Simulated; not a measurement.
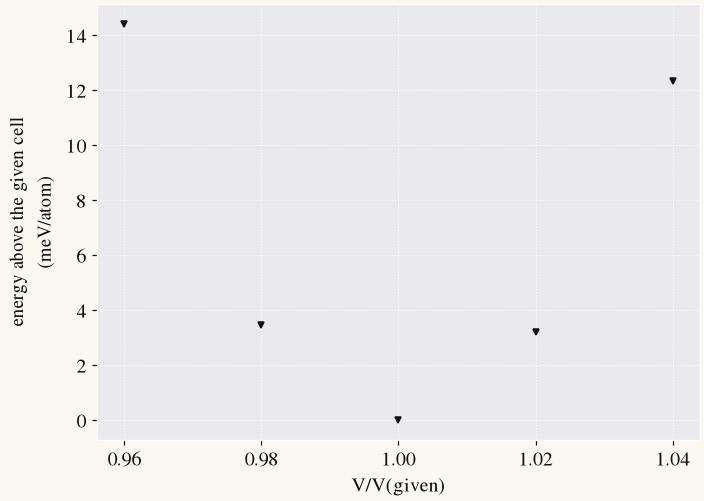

Plotted: energy above the given cell against V/V(given) for Sb₂Ru, space group Pnnm (No. 58).

Structure:
```cif
data_structure
_symmetry_space_group_name_H-M 'P 1'
_symmetry_Int_Tables_number 1
_cell_length_a 5.9788
_cell_length_b 6.7147
_cell_length_c 3.2138
_cell_angle_alpha 90.000
_cell_angle_beta 90.000
_cell_angle_gamma 90.000
_cell_volume 129.02
loop_
_atom_site_label
_atom_site_type_symbol
_atom_site_fract_x
_atom_site_fract_y
_atom_site_fract_z
_atom_site_occupancy
Sb1 Sb 0.18247 0.35881 0.00000 1
Sb2 Sb 0.81753 0.64119 0.00000 1
Sb3 Sb 0.68247 0.14119 0.50000 1
Sb4 Sb 0.31753 0.85881 0.50000 1
Ru1 Ru 0.00000 0.00000 0.00000 1
Ru2 Ru 0.50000 0.50000 0.50000 1
```

How it was computed, with an electronic-structure code: plane-wave density functional theory, PAW datasets, Gaussian smearing 0.05 eV: equation of state, the given zero-pressure cell scaled in volume with shape and atoms relaxed (as far as symmetry leaves them free). Level: r2SCAN, no spin polarisation. The state reached is without moments.

- exact exchange fraction: 0
- fraction rule: fixed
- exchange screening: 0 1/Å
- wave cutoff: 500 eV
- k mesh: 4×4×8

V(given) is 21.50 Å³/atom.

From this curve and the settings, what does the calculation give for the pressure at the same points?

The pressure falls from 5.58 GPa at V/V(given) 0.96 to −4.42 GPa at 1.04, and changes sign near 1.00.

| V/V(given) | pressure (GPa) |
| --- | --- |
| 0.96 | 5.58 |
| 0.98 | 2.63 |
| 1.00 | 0.00 |
| 1.02 | −2.34 |
| 1.04 | −4.42 |

Limits of the calculation: a gap on the mesh alone may be smaller or close between its points; no spin-orbit coupling, which matters for these elements.

Timing: 5 of the runs behind this (r2SCAN fixed-volume relaxation; inputs of 6 atoms) needed 45 to 47 s of wall time each (median 46 s), on 4 threads of Arm Neoverse V2. Launch command: `dft run input.yaml --threads 4 --pin off --max-ram 8192MiB --backend cpu --events-out ev --progress --plain --runs-dir out`. The hosts were shared with other jobs. The program was a development build.
